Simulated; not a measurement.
# Density-of-states calculation of LaGe₃Ir (part 2 of 2)

The same run, continued: LaGe₃Ir (disordered cell, 15 atoms in the cell); DFT PBE, scalar-relativistic, plane waves, PAW, no spin polarisation; cutoff 420 eV, 2×2×2 k-mesh, Gaussian smearing of 0.05 eV. The structure derives from a Materials Project entry. It belongs to a series of runs on one base structure; here: the glass on a finer mesh.

Geometry of the input (Å; fractional positions):
```
6.9111  0.0000  0.0000
0.0000  6.9111  0.0000
0.0000  0.0000  6.9111
Ge 0.5738  0.0769  0.6067
Ge 0.5322  0.7544  0.3671
Ge 0.4129  0.4158  0.6608
Ge -0.0157  0.4101  0.1440
Ge 0.7432  0.0525  0.2297
Ge 0.1461  0.1967  0.8543
Ge 0.4863  0.3665  0.0835
Ge 0.9835  0.4785  0.5378
Ge 0.9213  0.9655  0.6357
Ir 0.6666  0.3857  0.3992
Ir 0.2760  0.5194  0.3380
Ir 0.4863  0.0215  0.9615
La 0.1855  0.0423  0.3121
La 0.2286  0.7218  0.9073
La 0.7273  0.7063  0.9368
```

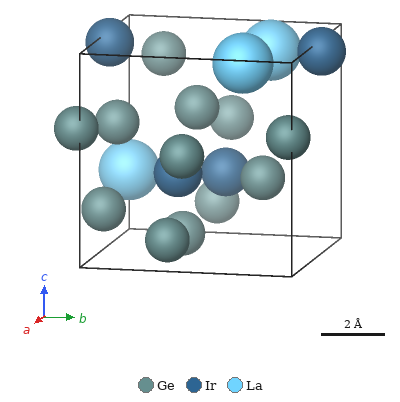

The structure (spheres-only view of the cell of the calculation, seen slightly off an axis).

## What the program printed, continued
```
  k-point 2: bands = ["-79.6520", "-79.4558", "-79.2477", "-36.6526", "-36.5753", "-36.5448", "-36.5057", "-36.3964", "-36.2927", "-36.2361", "-36.2059", "-36.0897", "-20.2998", "-20.1900", "-20.0263", "-12.3477", "-12.3342", "-12.3245", "-12.3075", "-12.2827", "-12.2731", "-12.2561", "-12.2544", "-12.2214", "-12.2161", "-12.2079", "-12.2019", "-12.1888", "-12.1832", "-12.1770", "-12.1703", "-12.1614", "-12.1549", "-12.1531", "-12.1462", "-12.1434", "-12.1305", "-12.1268", "-12.1211", "-12.1121",
      "-12.1050", "-12.0957", "-12.0902", "-12.0775", "-12.0738", "-12.0702", "-12.0680", "-12.0612", "-12.0463", "-12.0384", "-11.9027", "-11.8945", "-11.8697", "-11.8623", "-11.8490", "-11.8153", "-11.8095", "-11.7806", "-11.7634", "-11.7544", "-4.7893", "-4.4090", "-4.2028", "-4.1442", "-4.0873", "-3.9772", "-3.8949", "-3.7595", "-3.3386", "1.1542", "1.9173", "3.0772", "3.3661", "3.6613", "4.1493", "4.5936", "4.9912", "5.8175", "6.9839", "7.5441",
      "7.7259", "8.1319", "8.2644", "8.5306", "8.6760", "8.8507", "8.9938", "9.3311", "9.4363", "9.5200", "9.7828", "9.9251", "9.9438", "10.1029", "10.1836", "10.2355", "10.6309", "10.6817", "10.9706", "11.0115", "11.1145", "11.4452", "11.7228", "11.8818", "12.2775", "12.4380", "12.7294", "13.0365", "13.3193", "13.3619", "13.5773", "13.7923", "13.9234", "14.0677", "14.1254", "14.2806", "14.3599", "14.4072", "14.4152", "14.4555",
      "14.4754", "14.5528", "14.5786", "14.6202", "14.6831", "14.7328", "14.7378", "14.7703", "14.8135", "14.8263", "14.8645", "14.9269", "14.9684", "14.9981", "15.0613", "15.1910", "15.2887", "15.4749", "15.5826", "15.7811", "15.9504", "16.2004", "16.3189", "16.6275", "16.8318", "16.9987", "17.0870", "17.2823", "17.6353", "17.7773", "17.9034", "17.9653", "18.0149", "18.1668", "18.8524", "19.1609", "19.3302", "19.6353", "19.7465", "19.9776",
      "20.2363", "20.4245", "20.4750", "20.8658", "21.1352", "21.2851", "21.4732", "21.8032", "22.0115", "22.1325", "22.3884", "22.6979", "22.8083", "22.8815", "23.3662", "23.6649", "23.7679", "24.0010", "24.3891", "24.4286", "24.5843", "24.8306", "25.0841", "25.2430", "25.4364", "25.6141", "25.7547", "25.9962", "26.3123", "26.4467", "26.5774", "26.8028", "26.9975", "27.1697", "27.2601", "27.3712", "27.4526", "27.8428", "27.9766", "28.1575",
      "28.2774", "28.4778", "28.7290", "28.8524", "28.9358", "29.1855", "29.1956", "29.3915", "29.6903", "29.7136"]
  k-point 7: bands = ["-79.6520", "-79.4558", "-79.2477", "-36.6521", "-36.5751", "-36.5453", "-36.5059", "-36.3964", "-36.2927", "-36.2361", "-36.2059", "-36.0897", "-20.2977", "-20.1335", "-20.0872", "-12.3476", "-12.3343", "-12.3251", "-12.3074", "-12.2829", "-12.2740", "-12.2558", "-12.2545", "-12.2214", "-12.2161", "-12.2075", "-12.2020", "-12.1888", "-12.1825", "-12.1763", "-12.1706", "-12.1616", "-12.1551", "-12.1529", "-12.1465", "-12.1433", "-12.1305", "-12.1268", "-12.1211", "-12.1116",
      "-12.1052", "-12.0954", "-12.0900", "-12.0774", "-12.0748", "-12.0703", "-12.0676", "-12.0615", "-12.0461", "-12.0374", "-11.9028", "-11.8950", "-11.8702", "-11.8625", "-11.8492", "-11.8151", "-11.8095", "-11.7806", "-11.7633", "-11.7544", "-4.4124", "-4.2277", "-4.1651", "-4.1459", "-4.0921", "-4.0205", "-3.9579", "-3.9171", "-3.7952", "1.7396", "2.1799", "2.6327", "2.7645", "3.2111", "4.2656", "4.4177", "5.1433", "6.0579", "7.5745", "7.6672",
      "7.9565", "8.1782", "8.4540", "8.6934", "8.7780", "8.9442", "9.1900", "9.2405", "9.2947", "9.5325", "9.7251", "9.7544", "9.8694", "10.0447", "10.3013", "10.4414", "10.5644", "10.7783", "10.8311", "11.0647", "11.3837", "11.6130", "11.8422", "11.9122", "12.1725", "12.2194", "12.6049", "12.6795", "12.8211", "13.1349", "13.4545", "13.6421", "13.9736", "14.1039", "14.1560", "14.1860", "14.2866", "14.3584", "14.4008", "14.4255",
      "14.4958", "14.5171", "14.5426", "14.5838", "14.6077", "14.6549", "14.6868", "14.7355", "14.7676", "14.8203", "14.8602", "14.8809", "14.9536", "14.9976", "15.0157", "15.0760", "15.2677", "15.4409", "15.6529", "15.8214", "15.9489", "16.0892", "16.3376", "16.4244", "16.5578", "16.7687", "16.9267", "17.1716", "17.4622", "17.5663", "17.8615", "18.3544", "18.4096", "18.5024", "18.6278", "18.9841", "19.2223", "19.6557", "19.7806", "20.0237",
      "20.3651", "20.5990", "20.8519", "21.0045", "21.1152", "21.2810", "21.4867", "22.2593", "22.4097", "22.6603", "22.7702", "22.9051", "23.1690", "23.3600", "23.7309", "23.8352", "23.9928", "24.1986", "24.2934", "24.5237", "24.5875", "24.9224", "25.2807", "25.3465", "25.5450", "25.6740", "25.7165", "25.9046", "26.1589", "26.2826", "26.5846", "26.7806", "26.9924", "27.1116", "27.2774", "27.4038", "27.7187", "27.9069", "28.0932", "28.3399",
      "28.3665", "28.5515", "28.7354", "28.7628", "28.8915", "29.1337", "29.3533", "29.4742", "29.6023", "29.8292"]
--- Löwdin populations: 15 sites ---
  site symbol       q [e]
     0     Ge     14.0841
     1     Ge     14.1489
     2     Ge     14.0852
     3     Ge     14.1315
     4     Ge     14.0287
     5     Ge     14.0723
     6     Ge     14.1034
     7     Ge     14.0996
     8     Ge     14.1108
     9     Ir     16.6387
    10     Ir     16.6819
    11     Ir     16.6797
    12     La     10.7563
    13     La     10.8775
    14     La     10.8817
  spilling = 0.002952 (of n_electrons = 210.000000)
--- Bader charges: 15 sites ---
  site symbol  charge [e]  shift [e]
     0     Ge      0.0126     0.0007
     1     Ge     -0.0646     0.0002
     2     Ge     -0.0199     0.0009
     3     Ge     -0.2226     0.0005
     4     Ge     -0.0086     0.0008
     5     Ge     -0.1709     0.0000
     6     Ge      0.1155     0.0013
     7     Ge      0.1275     0.0007
     8     Ge     -0.5164     0.0001
     9     Ir     -0.8078     0.0020
    10     Ir     -1.1360     0.0019
    11     Ir     -1.1606     0.0014
    12     La      1.4038     0.0000
    13     La      1.2263     0.0000
    14     La      1.2218     0.0000
  estimated error of the sums over rays = 7.6e-4 e
```

## File bader_charges.tsv
```
# site	symbol	x_ang	y_ang	z_ang	partial_charge_e	electrons	volume_ang3	relative_density_drop	shared_charge_e	partial_wave_shift_e
# quadrature_error_electrons = 7.6e-4
0	Ge	3.9659	0.5312	4.1930	0.01262	31.98738	19.52	-	0.01262	0.00075
1	Ge	3.6780	5.2138	2.5373	-0.06457	32.06457	20.81	-	-0.06457	0.00023
2	Ge	2.8532	2.8740	4.5666	-0.01990	32.01990	19.30	-	-0.01990	0.00094
3	Ge	-0.1085	2.8339	0.9953	-0.22264	32.22264	21.38	-	-0.22264	0.00049
4	Ge	5.1363	0.3625	1.5875	-0.00862	32.00862	20.51	-	-0.00862	0.00077
5	Ge	1.0095	1.3596	5.9043	-0.17088	32.17088	22.25	-	-0.17088	0.00003
6	Ge	3.3608	2.5328	0.5772	0.11553	31.88447	17.82	-	0.11553	0.00133
7	Ge	6.7971	3.3069	3.7167	0.12747	31.87253	21.92	-	0.12747	0.00075
8	Ge	6.3675	6.6728	4.3931	-0.51643	32.51643	25.36	-	-0.51643	0.00005
9	Ir	4.6073	2.6658	2.7589	-0.80777	77.80777	22.24	-	-0.80777	0.00200
10	Ir	1.9075	3.5895	2.3362	-1.13604	78.13604	24.26	-	-1.13604	0.00187
11	Ir	3.3605	0.1488	6.6453	-1.16059	78.16059	23.81	-	-1.16059	0.00139
12	La	1.2818	0.2920	2.1566	1.40377	55.59623	23.31	-	1.40377	0.00000
13	La	1.5797	4.9887	6.2708	1.22630	55.77370	23.70	-	1.22630	0.00001
14	La	5.0263	4.8814	6.4740	1.22175	55.77825	23.91	-	1.22175	0.00001
```

## File populations.tsv
```
# site	symbol	l	j	q
# orbitals = lowdin
# n_electrons = 210.000000
# spilling = 0.002952
# projection_atom_La: [Kr 4d10] 4f0 5s2 5p6 5d1 6s2
0	Ge	0_4S	-	1.450680
0	Ge	1_4P	-	2.635929
0	Ge	2_3D	-	9.997475
1	Ge	0_4S	-	1.523104
1	Ge	1_4P	-	2.628268
1	Ge	2_3D	-	9.997495
2	Ge	0_4S	-	1.494594
2	Ge	1_4P	-	2.593204
2	Ge	2_3D	-	9.997419
3	Ge	0_4S	-	1.486117
3	Ge	1_4P	-	2.648058
3	Ge	2_3D	-	9.997308
4	Ge	0_4S	-	1.517195
4	Ge	1_4P	-	2.513848
4	Ge	2_3D	-	9.997690
5	Ge	0_4S	-	1.554383
5	Ge	1_4P	-	2.519945
5	Ge	2_3D	-	9.997982
6	Ge	0_4S	-	1.516741
6	Ge	1_4P	-	2.589158
6	Ge	2_3D	-	9.997504
7	Ge	0_4S	-	1.595859
7	Ge	1_4P	-	2.505468
7	Ge	2_3D	-	9.998256
8	Ge	0_4S	-	1.502743
8	Ge	1_4P	-	2.611190
8	Ge	2_3D	-	9.996826
9	Ir	0_5S	-	1.974924
9	Ir	0_6S	-	0.634654
9	Ir	1_5P	-	5.985989
9	Ir	2_5D	-	8.043140
10	Ir	0_5S	-	1.971748
10	Ir	0_6S	-	0.659600
10	Ir	1_5P	-	5.984749
10	Ir	2_5D	-	8.065778
11	Ir	0_5S	-	1.966971
11	Ir	0_6S	-	0.700773
11	Ir	1_5P	-	5.973975
11	Ir	2_5D	-	8.037952
12	La	0_5S	-	1.931113
12	La	0_6S	-	0.455197
12	La	1_5P	-	5.937426
12	La	2_5D	-	2.191702
12	La	3_4F	-	0.240883
13	La	0_5S	-	1.916865
13	La	0_6S	-	0.492715
13	La	1_5P	-	5.897603
13	La	2_5D	-	2.299182
13	La	3_4F	-	0.271090
14	La	0_5S	-	1.917443
14	La	0_6S	-	0.435884
14	La	1_5P	-	5.895024
14	La	2_5D	-	2.362888
14	La	3_4F	-	0.270417
```

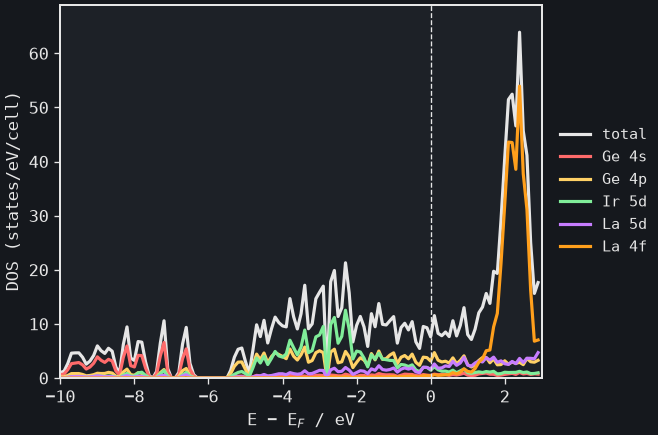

Density of states (projected on Löwdin-orthogonalised atomic shells), with energies from the Fermi level. There are states at the Fermi level: a metal at this level of theory.

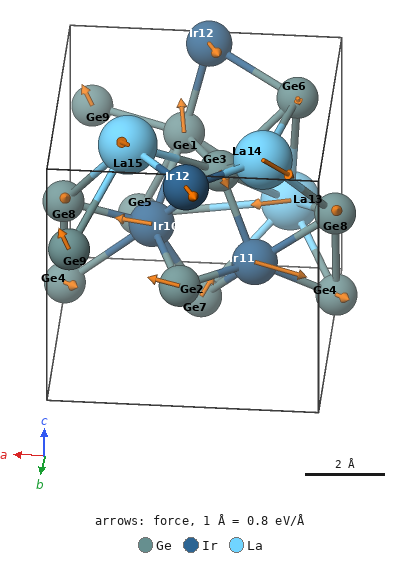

Forces on the atoms as orange arrows (ball-and-stick view of the cell of the calculation, seen at an oblique angle; atoms are numbered from 1 in the order of the input). The largest act on Ir11 (1.12 eV/Å); La14 (0.99 eV/Å); La13 (0.93 eV/Å); Ir10 (0.81 eV/Å), among others. The geometry is not a stationary point of this energy.

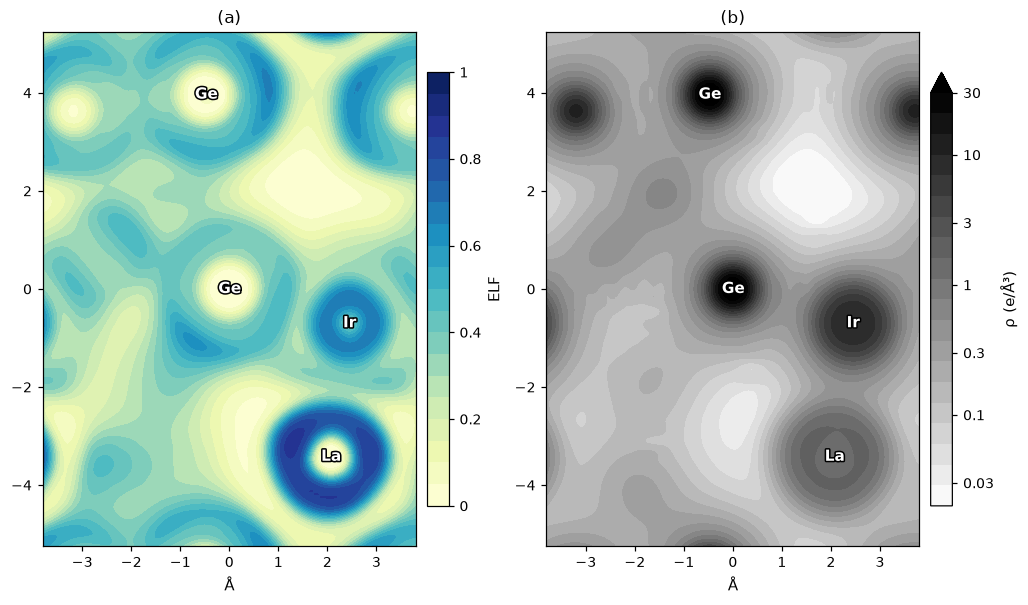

(a) ELF; (b) valence electron density on the (11̄0) plane of the calculation cell. Atoms in the plane: Ge, Ir and La. La–Ir (2.76 Å): the density is about 0.46 e/Å³ at the midpoint; the ELF is about 0.30 at the midpoint (no localised pair between them). Ge–Ir (2.55 Å): ρ at the midpoint is about 0.49 e/Å³; the ELF is about 0.45 at the midpoint (no localised pair between them). Away from the nuclei the density in this plane falls to 0.02 e/Å³ at its lowest. The strong features right at Ir and La lie inside the PAW spheres (semicore, d or f shells) and say nothing about bonding. The fields are those of the smooth PAW valence density.

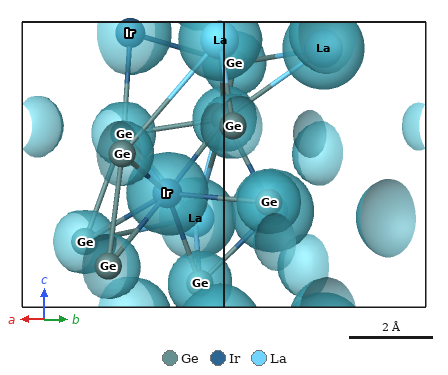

Isosurface of the valence electron density at 0.8 e/Å³ (cyan), seen along [110]. Sticks mark near contacts. The outline is the calculation cell. At this value the density breaks into separate islands; it holds about 70 % of the electrons treated as valence (semicore included). It is pinched off along the Ge–Ir (2.41 Å), Ge–Ge (2.53 Å), La–Ir (2.75 Å) and La–Ge (2.94 Å) contacts. On the grid the lowest density along these lines, outside the cores, is 0.58 e/Å³ (Ge–Ir, 2.41 Å), 0.41 e/Å³ (Ge–Ge, 2.53 Å), 0.47 e/Å³ (La–Ir, 2.75 Å) and 0.29 e/Å³ (La–Ge, 2.94 Å).

## Key numbers

```tsv
quantity	value
outcome	converged
electrons treated	210
free energy	−93214.6428 eV
Fermi energy	12.376 eV
gap on the k-point mesh	none (metallic)
pressure	1.71 GPa
largest force (length of the vector)	1.122 eV/Å
hardware	8 threads of Arm Neoverse V1, 24 GiB of memory available, shared host
wall time	28 s (CPU time 3.7 min)
peak memory	2.3 GiB
```

Spin–orbit coupling is left out, which matters for Ir.
